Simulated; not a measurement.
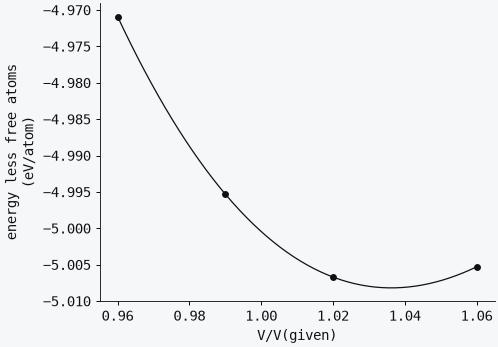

Plotted: energy less free atoms against V/V(given) for SnS₂, space group P-3m1 (No. 164).

Starting cell:
```
CELL_PARAMETERS angstrom
3.59830 0.00000 0.00000
-1.79920 3.11620 0.00000
0.00000 0.00000 5.49400
ATOMIC_POSITIONS crystal
Sn 0.00000 0.00000 0.00000
S 0.66667 0.33333 0.26390
S 0.33333 0.66667 0.73610
```

Computed with an electronic-structure code: periodic Kohn-Sham DFT of a crystal at fixed atoms, scaled to the stated factor times the given cell; pressure positive in compression, energy less spherical unpolarised free atoms. Level: LDA.

method all-electron LAPW; relativity scalar; k mesh 8×8×5; occupations Fermi–Dirac; smearing width 0.01 eV; basis error target 1 (meV/atom); nucleus Gaussian.

V(given) is 20.53 Å³/atom.

From this curve and the settings, what does the calculation give for the pressure at the same points?

The pressure falls from 8.2 GPa at V/V(given) 0.96 to −1.9 GPa at 1.06, and changes sign near 1.04.

```tsv
V/V(given)	pressure (GPa)
0.96	8.2
0.99	4.6
1.02	1.5
1.06	-1.9
```

Limits of the calculation: the atomic fractions, and in a volume scan the shape, are frozen while scaling, which makes layered, chain and framework solids too stiff.

Cost: 4 timed runs behind this (inputs of 3 atoms) took 25 to 31 s of wall time each, on one thread of Intel Xeon Platinum 8488C (Sapphire Rapids). Launch command: `dft run input.yaml --threads 1 --pin off --max-ram 4096MiB --backend cpu --events-out ev --progress --plain --runs-dir out`. The hosts were shared with other jobs. The program was a development build.
